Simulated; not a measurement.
A periodic structure is given below.

```cif
data_structure
_symmetry_space_group_name_H-M 'P 1'
_symmetry_Int_Tables_number 1
_cell_length_a 4.0318
_cell_length_b 4.0318
_cell_length_c 16.7624
_cell_angle_alpha 90.000
_cell_angle_beta 90.000
_cell_angle_gamma 120.000
_cell_volume 235.97
loop_
_atom_site_label
_atom_site_type_symbol
_atom_site_fract_x
_atom_site_fract_y
_atom_site_fract_z
_atom_site_occupancy
In1 In 0.33333 0.66667 0.16666 1
In2 In 0.66667 0.33333 0.66666 1
In3 In 0.33333 0.66667 0.33334 1
In4 In 0.66667 0.33333 0.83334 1
Se1 Se 0.33333 0.66667 0.58987 1
Se2 Se 0.66667 0.33333 0.08987 1
Se3 Se 0.33333 0.66667 0.91013 1
Se4 Se 0.66667 0.33333 0.41013 1
```

**What crystal do these data define?**

The structure is one of InSe. Its lattice is primitive hexagonal, its space group P6_3/mmc (No. 194). The cell holds 8 atoms (4 In, 4 Se), Z = 4. Each In atom has three Se and one In in a distorted tetrahedral arrangement (2.66 Å to Se, 2.79 Å to In) around it. Se is coordinated by three In in a trigonal pyramidal arrangement at 2.66 Å. The contacts within bonding distance build InSe layers parallel to (001).

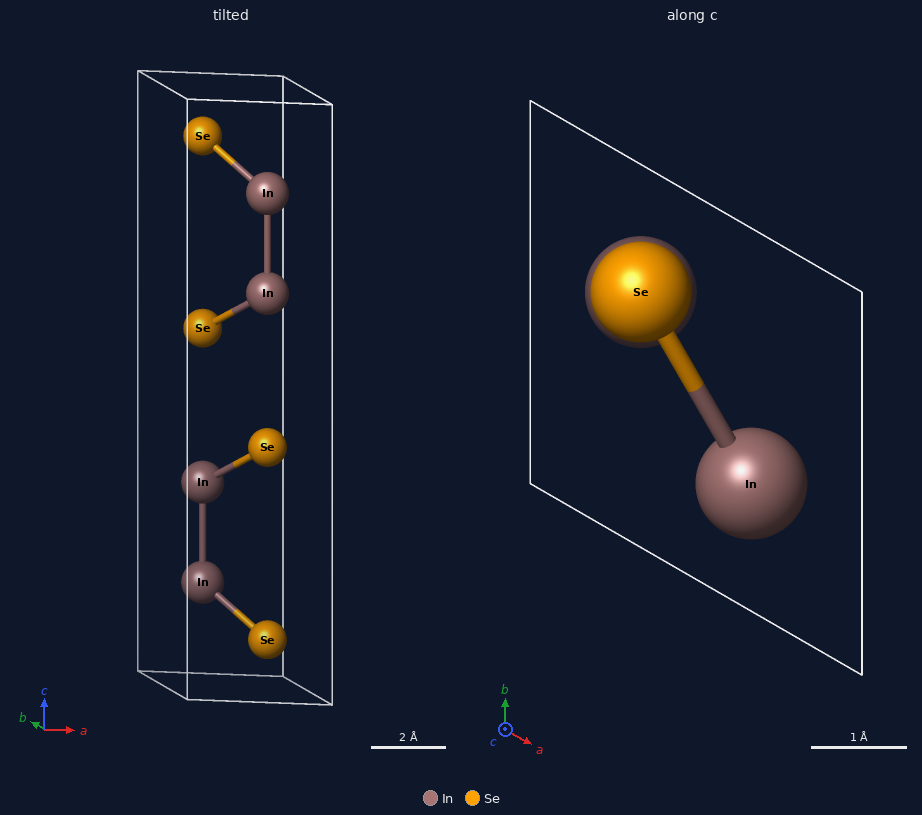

A ball-and-stick rendering, viewed slightly off an axis and along the c axis. The conventional unit cell is drawn as a box.

The initial geometry was a structure as deposited in the Crystallography Open Database. Earlier steps of the study, as a rule a relaxation of our own, may have changed the cell and positions, so they can lie some per cent off the listed ones. It went into a calculation with the program.

Cost: the PBE+D3(BJ) single point behind this (16 atoms in its input) needed 15 s (wall time) on 2 threads of Intel Xeon Platinum 8488C (Sapphire Rapids), with a peak memory of 1.2 GiB. Command: `dft run input.yaml --threads 2 --pin off --max-ram 5120MiB --backend cpu --events-out ev --progress --plain --runs-dir out`. The host was shared with other jobs. The program was a development build.
